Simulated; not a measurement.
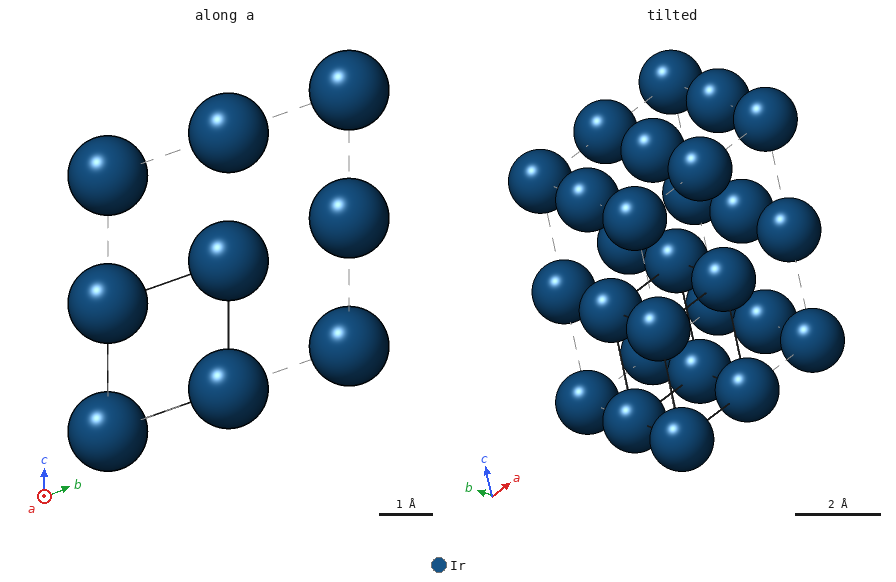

An orthographic spheres-only view of the structure, along the a axis and slightly off an axis. The drawing covers 2×2×2 cells, and the solid lines enclose one simulation cell.

The input file of the run:
```yaml
crystal:
  lattice:
    - [0.0, 1.996488, 1.996488]
    - [1.996488, 0.0, 1.996488]
    - [1.996488, 1.996488, 0.0]
  atoms:
    - { symbol: Ir, position: [0.0, 0.0, 0.0] }
basis:
  ecutwfc: 420
kpoints:
  mp_grid: { grid: [22, 22, 22] }
hamiltonian:
  xc: pbe
scf:
  occupations: { method: gaussian, width: 0.15 }
output:
  forces: true
  stress: true
  eigenvalues: true
```
Run as:
```sh
dft run input.yaml --threads 1 --pin off --max-ram 2560MiB --backend cpu --events-out ev --progress --plain --runs-dir out
```

Theory: DFT PBE, scalar-relativistic, plane waves, PAW. Numerical settings: a plane-wave cutoff of 420 eV, a 22×22×22 grid in reciprocal space, Gaussian smearing of 0.15 eV, no spin polarisation.

**Classify it as metallic or gapped, with the value.**

No gap: in this calculation bands cross the Fermi level.

**How far is the cell from zero pressure?**

The computed pressure is -25.4 GPa (stretched: it would shrink).

Starting structure: a structure as deposited in the Crystallography Open Database. The cell was then strained or its atoms displaced on purpose. It was run through an electronic-structure code as a DFT input.

At this level of theory the run's own cell isn't at rest (stretched, at -25 GPa), so its distances can differ from those at equilibrium, the more so the softer the solid.

Time and hardware: the PBE single point behind this needed 9.1 s of wall time on one thread of Intel Xeon at 2.5 GHz (Skylake/Cascade Lake), with a peak memory of 0.36 GiB. The host was shared, and the program was a development build.
